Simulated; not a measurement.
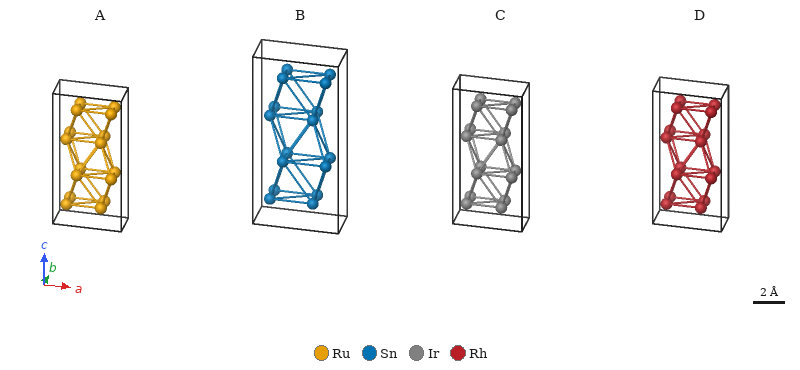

One structure type (space group P6_3/mmc for the parent) with different elements on its sites, each relaxed in cell and atoms to zero pressure (within 0.1 GPa). The picture is a ball-and-stick view of the cell of the calculation, repeated to show the pattern, seen from a free direction.

Computed with DFT r2SCAN, scalar-relativistic, plane waves, PAW. (plane-wave cutoff 500 eV; occupations gaussian; smearing width 0.1 eV; no spin polarisation) The k-mesh is chosen for each cell (18×18×10, 12×12×8).

**Give the formulas, and rank the crystals by volume per atom, smallest first.**

A = Ru (13.5 Å³), D = Rh (13.8 Å³), C = Ir (14.3 Å³), B = Sn (27.0 Å³).

Time and hardware: 4 of the runs behind this (r2SCAN cell relaxation; inputs of 2 atoms) took 35 to 57 s of wall time each, on one thread of Arm Neoverse V2. The hosts were shared, so the times are rough. The program was a development build.
